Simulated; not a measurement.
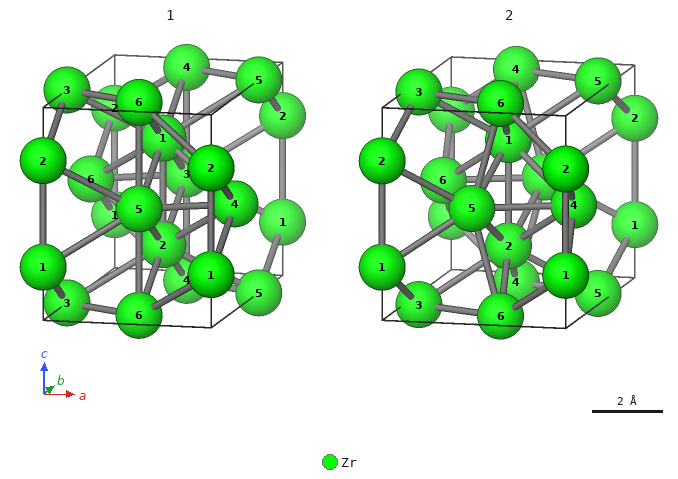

Two geometries of crystalline Zr (set up in Ibam), drawn at one scale. One is the start of a relaxation, the other its converged end. The picture is a ball-and-stick view of the conventional cell (2 times the calculation's cell), seen slightly off an axis. Lengths and directions refer to the drawn axes.

Theory: DFT PBEsol, scalar-relativistic, plane waves, PAW. Set-up: plane-wave cutoff 420 eV; k-point mesh 10 × 10 × 10; occupations gaussian; smearing width 0.1 eV; no spin polarisation; cell and atoms relaxed; force threshold 0.005 eV/Å; at most 80 steps.

### Which one is relaxed?

Structure 1 is the relaxed one. The largest moves relative to the cell, 0.40 Å, are those of Zr3, Zr4, Zr5 and Zr6. Zr5 goes roughly along +a. The volume changes by −5.3 %, with a 5.431 → 4.972 Å (−8.5 %), b 8.336 → 8.612 Å (+3.3 %), c 6.214 → 6.223 Å (+0.2 %). Near-neighbour distances that change, for instance: Zr1–Zr3 3.803 → 3.265 Å, Zr3–Zr5 3.076 → 2.871 Å, Zr1–Zr3 (another image) 3.136 → 3.265 Å, Zr3–Zr4 3.221 → 3.112 Å. The space group (tolerance 0.01 Å) goes from Ibam (No. 72) to P6/mmm (No. 191). The energy falls by 32.2 meV per atom in 14 accepted moves (16 points after the start). Largest force component: 0.013 eV/Å at the start, 0.00042 eV/Å at the end. The pressure goes from −3.76 to −0.01 GPa. The line search rejected the trial step at point 1 of the run, counted from 0. At 1 point the geometry stayed and the basis and grid were re-selected for the new cell (energy shift of less than 0.05 meV per atom at most each time). The run took about 40 core-minutes on a shared host.
